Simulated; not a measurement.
## WS2: a changed input and its effect

System: WS2 (slab, 6 atoms in the cell).
Method of run A: DFT PBE+D3(BJ), scalar-relativistic, plane waves, PAW, PAW set soft_1, no spin polarisation.

The structure derives from an entry of the Crystallography Open Database. Text and figures count atoms from 1; the logs count them from 0 in places.

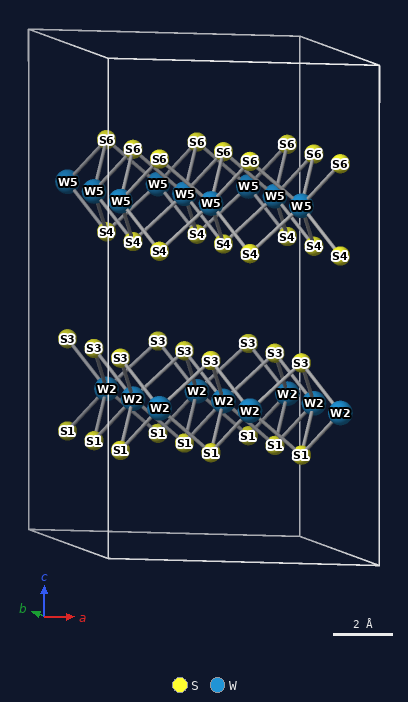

The input geometry (ball-and-stick view of the 3 × 3 repeat of the cell, with the vacuum cut short, seen slightly off an axis; atoms are numbered from 1 in the order of the input). An atom can appear more than once, as a periodic image. Near neighbours in the periodic cell (some may lie outside the picture): S has 3 W at 2.41 Å; W has 6 S at 2.41 Å.

**Input file, run A**
```yaml
crystal:
  lattice:
    - [3.1595457497, 0.0, 0.0]
    - [-1.5797728749, 2.7362468836, 0.0]
    - [0.0, 0.0, 23.8042575719]
  atoms:
    - { symbol: S, position: [0.3333333333, 0.6666666667, 0.1890418126] }
    - { symbol: W, position: [0.6666666667, 0.3333333333, 0.2552511581] }
    - { symbol: S, position: [0.3333333333, 0.6666666667, 0.3214605103] }
    - { symbol: S, position: [0.6666666667, 1.3333333333, 0.4806757258] }
    - { symbol: W, position: [0.3333333333, 1.6666666667, 0.5468850713] }
    - { symbol: S, position: [0.6666666667, 1.3333333333, 0.6130944235] }
basis:
  ecutwfc: 420
kpoints:
  mp_grid: { grid: [9, 9, 1] }
hamiltonian:
  xc: pbe
  pseudopotentials: { kind: paw, paw: { folder: soft_1 } }
  dispersion: d3bj
scf:
  occupations: { method: gaussian, width: 0.05 }
output:
  forces: true
  eigenvalues: true
efield:
  axis: 3
  dipole_correction: true
  ramp_width: 0.04
```

Command:
```bash
dft run input.yaml --threads 1 --pin off --max-ram 3072MiB --backend cpu --events-out ev --progress --plain --runs-dir out
```

Hardware: 1 thread of Arm Neoverse N1, 24 GiB of memory available, shared host.

**Output, shortened to warnings, some set-up lines, iterations and results (run A)**
```
Basis set: ecut = 420 eV, 3979 PW (Γ), exchange–correlation on 48×48×320 points (8 copies of the dense FFT grid, shifted against one another)
Symmetry: 6 space group operations
k-points: 12 of 81 (time reversal used)
Initial density: superposition of atomic densities (neutral atoms: chi_scale 0, normalization atom)
[...]
SCF iter   1: F=—  HF=-24387.943576 eV  |F-HF|=—  |Δ(HF+E_count)|=         —  Δρ=3.41e-2  dr2=2.73e0  ethr=3.10e-3  p=0.000 e·Å  D=4.15e-7 V/Å  ΔV_dip=-0.00 eV  …
SCF iter   2: F=—  HF=-24387.201151 eV  |F-HF|=—  |Δ(HF+E_count)|=   7.42e-1  Δρ=1.50e-2  dr2=5.27e-1  ethr=3.10e-3  p=0.000 e·Å  D=1.66e-6 V/Å  ΔV_dip=-0.00 eV  …
SCF iter   3: F=—  HF=-24387.258245 eV  |F-HF|=—  |Δ(HF+E_count)|=   5.71e-2  Δρ=1.25e-2  dr2=9.21e-1  ethr=1.01e-3  p=-0.000 e·Å  D=-3.12e-4 V/Å  ΔV_dip=0.01 eV  …
SCF iter   4: F=—  HF=-24387.120754 eV  |F-HF|=—  |Δ(HF+E_count)|=   1.37e-1  Δρ=5.57e-3  dr2=5.85e-2  ethr=1.01e-3  p=0.000 e·Å  D=3.47e-4 V/Å  ΔV_dip=-0.01 eV  …
SCF iter   5: F=—  HF=-24387.145987 eV  |F-HF|=—  |Δ(HF+E_count)|=   2.52e-2  Δρ=3.62e-3  dr2=3.45e-1  ethr=1.12e-4  p=-0.002 e·Å  D=-1.77e-3 V/Å  ΔV_dip=0.04 eV  …
SCF iter   6: F=—  HF=-24387.113699 eV  |F-HF|=—  |Δ(HF+E_count)|=   3.23e-2  Δρ=7.37e-4  dr2=7.11e-4  ethr=1.12e-4  p=0.000 e·Å  D=5.20e-5 V/Å  ΔV_dip=-0.00 eV  …
SCF iter   7: F=—  HF=-24387.113863 eV  |F-HF|=—  |Δ(HF+E_count)|=   1.64e-4  Δρ=2.28e-4  dr2=3.66e-4  ethr=1.37e-6  p=-0.001 e·Å  D=-5.26e-4 V/Å  ΔV_dip=0.01 eV  …
SCF iter   8: F=—  HF=-24387.113820 eV  |F-HF|=—  |Δ(HF+E_count)|=   4.28e-5  Δρ=1.23e-4  dr2=2.02e-4  ethr=7.04e-7  p=0.001 e·Å  D=1.22e-3 V/Å  ΔV_dip=-0.03 eV  …
SCF iter   9: F=—  HF=-24387.113795 eV  |F-HF|=—  |Δ(HF+E_count)|=   2.51e-5  Δρ=6.85e-5  dr2=1.44e-5  ethr=3.89e-7  p=-0.000 e·Å  D=-3.06e-4 V/Å  ΔV_dip=0.01 eV  …
SCF iter  10: F=—  HF=-24387.113732 eV  |F-HF|=—  |Δ(HF+E_count)|=   6.27e-5  Δρ=3.09e-5  dr2=1.78e-6  ethr=2.76e-8  p=-0.000 e·Å  D=-4.19e-5 V/Å  ΔV_dip=0.00 eV  …
SCF iter  11: F=—  HF=-24387.113732 eV  |F-HF|=—  |Δ(HF+E_count)|=   3.69e-7  Δρ=1.95e-5  dr2=2.43e-6  ethr=3.42e-9  p=-0.000 e·Å  D=-2.47e-5 V/Å  ΔV_dip=0.00 eV  …
SCF iter  12: F=-24387.113732 eV  HF=-24387.113732 eV  |F-HF|=1.83e-8  |Δ(HF+E_count)|=   3.28e-7  Δρ=6.22e-6  dr2=6.15e-8  ethr=1.92e-10  p=-0.000 e·Å  D=-7.58e-7 V/Å  …
SCF 1 converged in 12 iterations: F = -24387.113732 eV  dr2 = 6.15e-8
SCF converged after 12 iterations
Free energy (F): -24387.113732 eV
Harris-Foulkes:  -24387.113732 eV  (|F-HF|=1.83e-8)
Internal energy: -24387.113732 eV  (E = F + TS)
E sigma→0 (E₀):  -24387.113732 eV
Fermi energy:    3.962267 eV
Dipole field:    D = 0.000023 V/Å  (p = 0.000027 e·Å, saw-weighted, corrected)
Work function:   Φ+ = 4.6887 eV   Φ− = 4.6893 eV
Levels:          The Fermi level and band energies are counted from a zero that moves with the ramp; work functions are not
--- Per-component energies (eV) ---
  E_band       = -794.384873
  E_kinetic    = 1268.415618
  E_local      = -28588.730974  (includes V_loc(G=0)·N_el)
  E_nonlocal   = 87.590915
  E_hartree    = 13797.788126
  E_xc         = -891.816432
  E_vxc        = -794.722969  (∫ρ·V_xc dr)
  E_paw        = -19589.379784  (= ΣΔE_a)
  E_vpaw       = -362.498511  (= ΣTr[D̂ρ^β])
  E_aug_tail   = 0.000309  (compensation charges beyond the density's cutoff)
  E_efield     = 0.000000  (sawtooth field / dipole correction)
  E_vefield    = 0.000000  (∫n·V_field dr)
  E_ewald      = 9531.079285
  E_disp       = -2.060795  (pairwise vdW)
  E_smearing   = -0.000000  (= −TS)
  E_closure    = -0.000000  (closes the sum)
  Σ components = -24387.113732   (vs F -24387.113732, Δ=0.00e0)
--- Forces (eV/Å), atoms counted from 1 ---
  atom   1  S     -0.00000000     0.00000000     0.00672649
  atom   2  W     -0.00000000    -0.00000000     0.04091391
  atom   3  S      0.00000000     0.00000000     0.07729123
  atom   4  S      0.00000000    -0.00000000    -0.07730501
  atom   5  W      0.00000000     0.00000000    -0.04092008
  atom   6  S      0.00000000    -0.00000000    -0.00672796
  max |Σ_I F_I| component: 2.14e-5 eV/Å
```

For run B the input was changed thus:
```diff
+  xc_grid: 1
+  hubbard: { sites: [{ species: W, l: d, u_eff: 3.0 }], double_counting: fll }
+  convergence: { dr2_threshold: 1.0e-05 }
```

How does run B compare with run A?

The total energies belong to different models, so their difference says nothing on which is more stable or more accurate. The gap on the mesh goes from 1.85 to 1.77 eV. The SCF takes 11 iterations against 12.

**Output, shortened to warnings, some set-up lines, iterations and results (run B)**
```
Warning: scf.convergence.dr2_threshold = 1e-5 eV is looser than this run's default, which is 1e-7 eV or tighter. The error in the forces grows as the threshold's square root, so leave the key out unless less accurate forces are enough
Basis set: ecut = 420 eV, 3979 PW (Γ)
Symmetry: 6 space group operations
k-points: 12 of 81 (time reversal used)
Initial density: superposition of atomic densities (neutral atoms: chi_scale 0, normalization atom)
[...]
SCF iter   1: F=—  HF=-24380.334329 eV  |F-HF|=—  |Δ(HF+E_count)|=         —  Δρ=3.70e-2  dr2=3.30e0  ethr=3.10e-3  p=0.000 e·Å  D=4.15e-7 V/Å  ΔV_dip=-0.00 eV  …
SCF iter   2: F=—  HF=-24379.880750 eV  |F-HF|=—  |Δ(HF+E_count)|=   4.54e-1  Δρ=2.13e-2  dr2=2.09e0  ethr=3.10e-3  p=0.000 e·Å  D=3.57e-4 V/Å  ΔV_dip=-0.01 eV  …
SCF iter   3: F=—  HF=-24379.865697 eV  |F-HF|=—  |Δ(HF+E_count)|=   1.51e-2  Δρ=1.57e-2  dr2=1.48e0  ethr=3.10e-3  p=-0.001 e·Å  D=-6.32e-4 V/Å  ΔV_dip=0.02 eV  …
SCF iter   4: F=—  HF=-24379.666728 eV  |F-HF|=—  |Δ(HF+E_count)|=   1.99e-1  Δρ=6.55e-3  dr2=1.25e-1  ethr=2.84e-3  p=0.001 e·Å  D=7.78e-4 V/Å  ΔV_dip=-0.02 eV  …
SCF iter   5: F=—  HF=-24379.702096 eV  |F-HF|=—  |Δ(HF+E_count)|=   3.54e-2  Δρ=3.78e-3  dr2=3.49e-1  ethr=2.41e-4  p=-0.009 e·Å  D=-8.25e-3 V/Å  ΔV_dip=0.20 eV  …
SCF iter   6: F=—  HF=-24379.673656 eV  |F-HF|=—  |Δ(HF+E_count)|=   2.84e-2  Δρ=1.09e-3  dr2=2.56e-2  ethr=2.41e-4  p=-0.002 e·Å  D=-2.20e-3 V/Å  ΔV_dip=0.05 eV  …
SCF iter   7: F=—  HF=-24379.671630 eV  |F-HF|=—  |Δ(HF+E_count)|=   2.03e-3  Δρ=2.04e-4  dr2=5.43e-4  ethr=4.93e-5  p=-0.001 e·Å  D=-6.27e-4 V/Å  ΔV_dip=0.01 eV  …
SCF iter   8: F=—  HF=-24379.671647 eV  |F-HF|=—  |Δ(HF+E_count)|=   1.69e-5  Δρ=2.22e-4  dr2=6.35e-4  ethr=1.05e-6  p=0.002 e·Å  D=1.92e-3 V/Å  ΔV_dip=-0.05 eV  …
SCF iter   9: F=—  HF=-24379.671579 eV  |F-HF|=—  |Δ(HF+E_count)|=   6.85e-5  Δρ=1.12e-4  dr2=1.56e-4  ethr=1.05e-6  p=-0.001 e·Å  D=-9.99e-4 V/Å  ΔV_dip=0.02 eV  …
SCF iter  10: F=—  HF=-24379.671562 eV  |F-HF|=—  |Δ(HF+E_count)|=   1.65e-5  Δρ=7.70e-5  dr2=4.71e-5  ethr=3.00e-7  p=0.000 e·Å  D=1.39e-4 V/Å  ΔV_dip=-0.00 eV  …
SCF iter  11: F=-24379.671554 eV  HF=-24379.671555 eV  |F-HF|=1.06e-6  |Δ(HF+E_count)|=   6.93e-6  Δρ=1.99e-5  dr2=1.49e-6  ethr=1.92e-8  p=0.000 e·Å  D=1.88e-6 V/Å  …
SCF 1 converged in 11 iterations: F = -24379.671554 eV  dr2 = 1.49e-6
SCF converged after 11 iterations
Free energy (F): -24379.671554 eV
Harris-Foulkes:  -24379.671555 eV  (|F-HF|=1.06e-6)
Internal energy: -24379.671554 eV  (E = F + TS)
E sigma→0 (E₀):  -24379.671554 eV
Fermi energy:    3.816129 eV
Dipole field:    D = -0.000077 V/Å  (p = -0.000087 e·Å, saw-weighted, corrected)
Work function:   Φ+ = 4.8427 eV   Φ− = 4.8409 eV
Levels:          The Fermi level and band energies are counted from a zero that moves with the ramp; work functions are not
--- Per-component energies (eV) ---
  E_band       = -795.124078
  E_kinetic    = 1268.416370
  E_local      = -28587.884510  (includes V_loc(G=0)·N_el)
  E_nonlocal   = 87.647191
  E_hartree    = 13796.917501
  E_xc         = -891.849978
  E_vxc        = -794.761408  (∫ρ·V_xc dr)
  E_hubbard    = 7.429871  (on-site DFT+U / exact-exchange correction)
  E_vhub       = 0.065211  (the Hubbard potential's part of the band-sum identity)
  E_paw        = -19589.366800  (= ΣΔE_a)
  E_vpaw       = -362.475082  (= ΣTr[D̂ρ^β])
  E_aug_tail   = 0.000309  (compensation charges beyond the density's cutoff)
  E_efield     = 0.000000  (sawtooth field / dipole correction)
  E_vefield    = 0.000000  (∫n·V_field dr)
  E_ewald      = 9531.079285
  E_disp       = -2.060795  (pairwise vdW)
  E_smearing   = -0.000000  (= −TS)
  E_closure    = 0.000000  (closes the sum)
  Σ components = -24379.671554   (vs F -24379.671554, Δ=0.00e0)
--- Forces (eV/Å), atoms counted from 1 ---
  atom   1  S     -0.00000000     0.00000000    -0.00554982
  atom   2  W     -0.00000000    -0.00000000     0.04121528
  atom   3  S      0.00000000     0.00000000     0.09037697
  atom   4  S     -0.00000000    -0.00000000    -0.08981585
  atom   5  W      0.00000000     0.00000000    -0.04122979
  atom   6  S      0.00000000    -0.00000000     0.00611886
  max |Σ_I F_I| component: 1.12e-3 eV/Å
Occupation matrices written to [file]
```

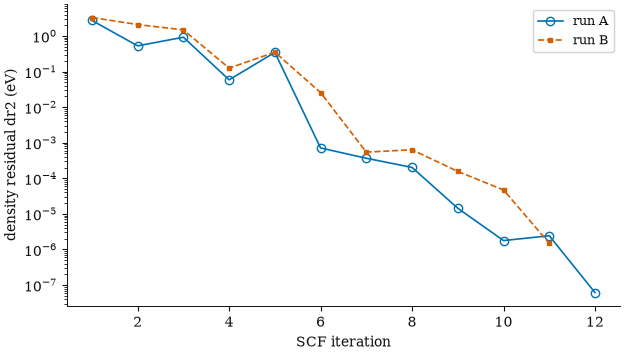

Convergence of the two runs: density residual dr2 against the SCF iteration. Run A takes 12 iterations in all, and run B takes 11.

**The two runs side by side**

| quantity | run A | run B |
| --- | --- | --- |
| outcome | converged | converged |
| free energy per atom (eV) | −4064.5190 | −4063.2786 |
| gap on the mesh (eV) | 1.85 | 1.77 |
| work function (eV) | 4.69 | – |
| largest force (eV/Å) | 0.077 | 0.090 |
| SCF iterations | 12 | 11 |
| irreducible k-points | 12 | 12 |
| plane waves at Γ | 3979 | 3979 |
| wall time (shared host) | 18 s | 19 s |

For both runs: Spin–orbit coupling is left out, which matters for W. For run B: These settings are looser than, or depart from, a standard set-up, so the numbers are not reference values for this system. Warnings: the SCF threshold is loose for the printed forces. The mesh needn't hold the band edges, so the true gap of this method can differ.
